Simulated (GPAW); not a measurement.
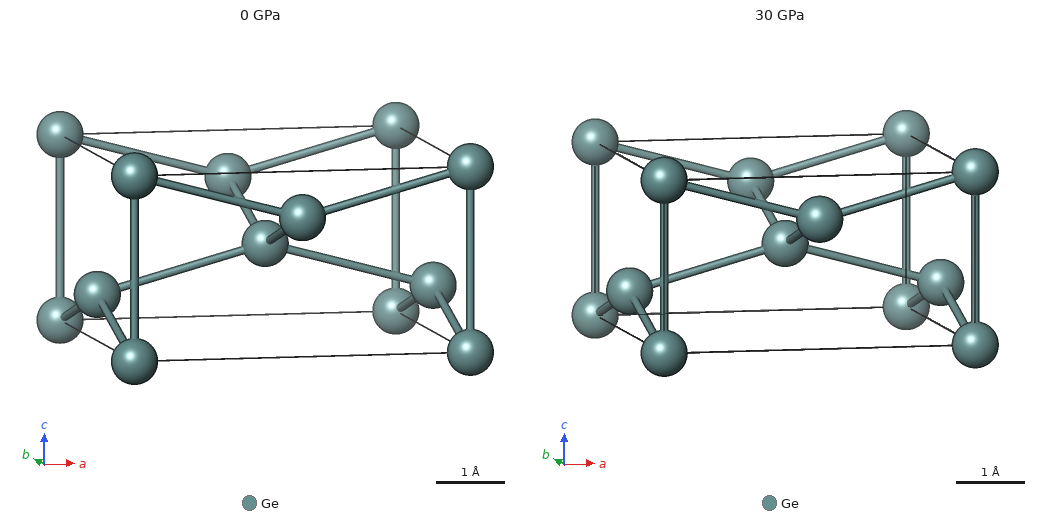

Ge, β-tin type, space group I4₁/amd (No. 141), relaxed (cell and atoms) under a series of hydrostatic pressures; the conventional cell is drawn at the lowest and the highest, to one scale (sticks follow a distance rule). The start was a structure listed in the Materials Project. This isn't the form of Ge at room conditions, which is diamond.

Alike in all runs: GPAW 26.7.0; functional PBEsol; potentials PAW data sets generated in the run's folder for this functional; cutoff 600 eV; k mesh 9 × 9 × 9 on the run's cell of 2 atoms; occupations fermi-dirac, width 0.05 eV; no spin polarisation; no spin-orbit coupling.

| pressure (GPa) | volume (Å³/atom) | a (Å) | c (Å) |
| --- | --- | --- | --- |
| 0.0 | 18.331 | 5.128 | 2.788 |
| 2.1 | ? | ? | ? |
| 5.0 | 17.350 | 5.044 | 2.727 |
| 10.1 | 16.587 | 4.976 | 2.679 |
| 20.0 | 15.475 | 4.836 | 2.647 |
| 30.1 | 14.664 | 4.750 | 2.600 |

Question: Fit a third-order Birch-Murnaghan equation to the rows given and use it to fill in the volume that is left out.

Answer: The fit gives V0 = 18.34 Å³/atom, B0 = 79 GPa and B0′ = 4.8, which puts the volume at 2.1 GPa at 17.89 Å³/atom. The run gave volume 17.889 Å³/atom; a 5.087 Å; c 2.765 Å.

Question: Which axis yields most up to 30 GPa?

Answer: The axes shrink nearly alike: a −7.4 %, c −6.8 %, against −20.0 % in volume.

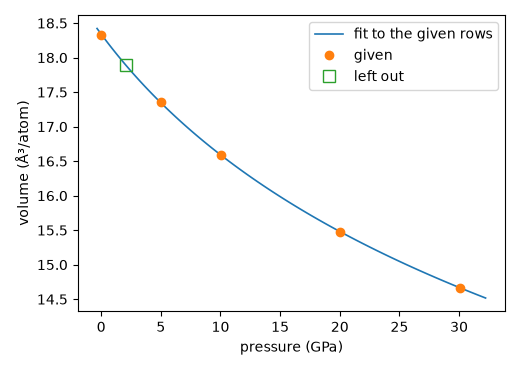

Volume against pressure, with the fit. The structure was kept in its own symmetry, so a change to another phase within this range wouldn't be seen.

Caveat: the grids may change between steps.

Timing: 6 timed runs behind this (PBEsol cell relaxation; inputs of 2 atoms) took 47 s to 2.2 min of wall time each (median 1.7 min), on one thread of Arm Neoverse V2. The hosts were shared with other jobs, which can slow a run.
